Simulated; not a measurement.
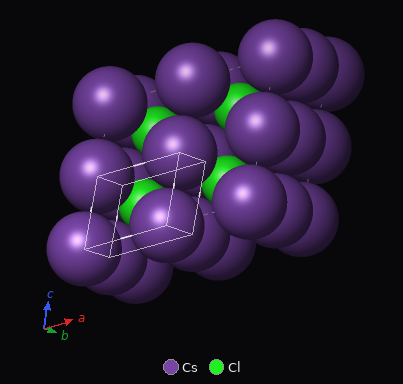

View from a general direction, drawn as a space-filling model. The solid frame is a single simulation cell within a 2×2×2 block.

The program read this input:
```yaml
crystal:
  lattice:
    - [0.0, 3.5020953315, 3.5020953315]
    - [3.5020953315, 0.0, 3.5020953315]
    - [3.5020953315, 3.5020953315, 0.0]
  atoms:
    - { symbol: Cs, position: [0.0, 0.0, 0.0] }
    - { symbol: Cl, position: [0.5, 0.5, 0.5] }
kpoints:
  mp_grid: { grid: [4, 4, 4] }
hamiltonian:
  xc: lda
scf:
  occupations: { method: fixed }
gw:
  n_empty_bands: 323
  ecut_chi: 140
  qp_bands: [v2, c2]
  qp_kpoints: band_edges
  screening: { model: contour_deformation }
```
Run as:
```sh
dft run input.yaml --threads 4 --pin off --max-ram 5529MiB --backend cpu --events-out ev --progress --plain --runs-dir out
```

The numbers come from G0W0 on LDA, plane waves, PAW, using plane-wave cutoff 420 eV, k-mesh 4×4×4, no spin polarisation.

Q: How large a gap does the method give, if there is one?

A: An insulator with a GW gap of 7.28 eV on the k-mesh; by the Kohn–Sham levels that the GW step starts from, with a gap of 4.49 eV, indirect; the smallest direct gap is 4.51 eV.

Starting structure: a structure listed in the Materials Project. Earlier steps of the study may have refined or changed the cell and positions. It was run through an electronic-structure code as a DFT input.

Timing: the run behind this (2 atoms in its input) needed 52 s of wall time on 4 threads of Arm Neoverse N1, with a peak memory of 0.95 GiB. The host was shared, and the program was a development build.
